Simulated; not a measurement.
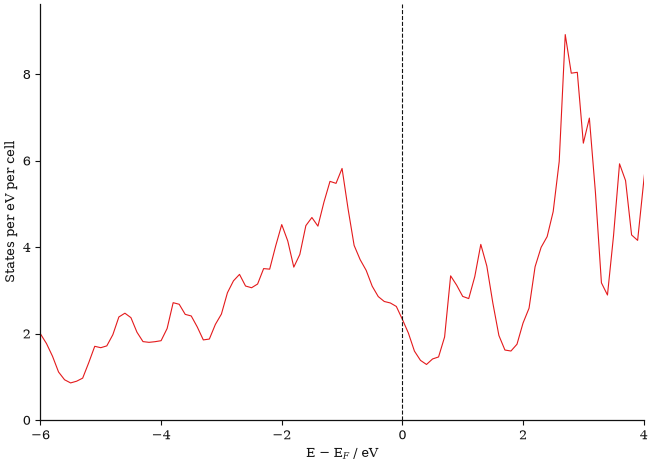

Density of states. Energies are counted from the Fermi level.

System: TiSi$_{2}$, space group Fddd, 6 atoms in the primitive cell.

Space group Fddd:1 (No. 70). a = 4.779 Å, b = 8.235 Å, c = 8.526 Å, α = 90.00°, β = 90.00°, γ = 90.00°
| atom | site | symmetry | x | y | z |
| --- | --- | --- | --- | --- | --- |
| Ti | 8b | 222 | 0.7500 | 0.2500 | 0.2500 |
| Si | 16f | .2. | 0.7500 | 0.9126 | 0.2500 |

Computed with an electronic-structure code: PBEsol, built-in PAW, no spin polarisation, no spin-orbit coupling, 6×6×6 k mesh in the self-consistent step, 420 eV cutoff, Fermi-Dirac smearing of 0.05 eV.

**What is the density of states at the Fermi level?**

It is a metal. The density of states at the Fermi level is about 2.3 per eV and cell (mean within 0.25 eV), or 0.38 per atom.

The density of states comes from the program's own step for it, whose mesh and broadening can differ from those of the self-consistent step. The PAW data sets were made with another functional. The k mesh is thin for a metal, so its Fermi level is uncertain. The cell is a database's computed one. The k mesh is thin for a density of states, so fine features aren't converged.

Cost: the run behind this (6 atoms in its input) took 9.6 s of wall time on 2 threads of Arm Neoverse V1, with a peak memory of 0.44 GiB. The command was `dft run input.yaml --threads 2 --pin off --max-ram 5632MiB --backend cpu --events-out ev --progress --plain --runs-dir out`. The host was shared with other jobs. The program was a development build.
